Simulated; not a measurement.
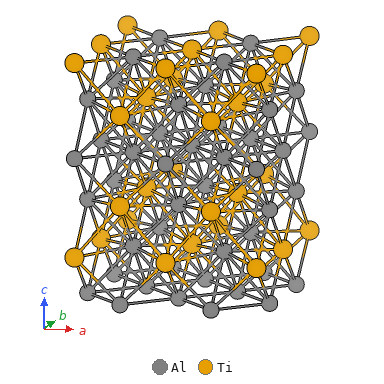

System: OH on a slab of content TiAl₂. The picture shows the clean slab (repeated in the plane, vacuum cut away).

Starting cell:
```xyz
12
Lattice="3.9333 0.0000 0.0000 0.0000 4.0077 0.0000 0.0000 0.0000 27.2539" Properties=species:S:1:pos:R:3 pbc="T T T"
Al    1.9667    0.0000    8.4999
Al    0.0000    2.0038    8.4999
Ti    0.0000    0.0000   10.3955
Al    1.9667    2.0038   10.6007
Al    0.0000    2.0038   12.4741
Ti    1.9667    0.0000   12.6791
Al    0.0000    0.0000   14.5901
Al    1.9667    2.0038   14.5857
Ti    1.9667    0.0000   16.5159
Al    0.0000    2.0038   16.7241
Al    1.9667    2.0038   18.6283
Ti    0.0000    0.0000   18.6477
```

Method: adsorption at several starting sites on a slab cut from the named crystal, one adsorbate a surface cell, the lower planes held, the adsorption energy counts from the clean slab and the free, spin-polarised adsorbate, negative where bound, plane waves with PAW datasets, Γ-centred k mesh. Level: PBE, no spin polarisation.

crystal formula TiAl2; crystal space group number 65; Miller index h 0; Miller index k 1; Miller index l 0; top plane TiAl; bottom plane Al; planes 6; surface cell (1, 1); slab thickness as cut 10.25 Å; vacuum 17 Å; surface area 15.76 Å²; wave cutoff 420 eV; k mesh 7×7×1; occupations Gaussian; smearing width 0.1 eV; boundary dipole corrected; adsorbate OH.

Sites are named by a rule of distances and placed in fractions of the cell vectors a and b; the slab's top layers relax too; key: 1 = top site at (0.00, 0.00); 2 = bridge site at (0.25, 0.75); 3 = top site at (0.50, 0.50).

What does the calculation give for the adsorption energy of each starting site?

The adsorbate slid sideways from no. 3 (by 1.2 Å). Among these starts the lowest is no. 1, at −4.344 eV; the next, no. 2, is 0.228 eV higher.

```json
{"starting site": "no. 1", "adsorption energy (eV)": "-4.344", "height over highest slab atom (Å)": "1.811", "lateral move (Å)": "0.15", "dipole change (e Å)": "0.022"}
{"starting site": "no. 2", "adsorption energy (eV)": "-4.116", "height over highest slab atom (Å)": "1.397", "lateral move (Å)": "0.24", "dipole change (e Å)": "0.099"}
{"starting site": "no. 3", "adsorption energy (eV)": "-4.116", "height over highest slab atom (Å)": "1.400", "lateral move (Å)": "1.23", "dipole change (e Å)": "0.102"}
```

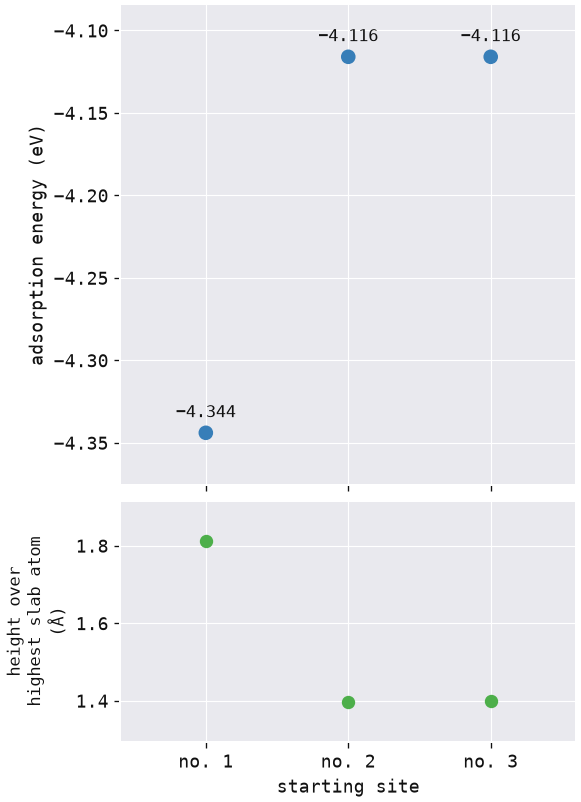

Keep in mind: no spin polarisation, a magnetic state may lie lower; xc potential rough in thin density.

Cost: 4 timed runs behind this (PBE relaxation; inputs of 12 to 14 atoms) took 33 s to 5 min of wall time each, on 4 threads of Intel Xeon Platinum 8375C (Ice Lake). Launch command: `dft run input.yaml --threads 4 --pin off --max-ram 10240MiB --backend cpu --events-out ev --progress --plain --runs-dir out`. The hosts were shared, and the program was a development build.
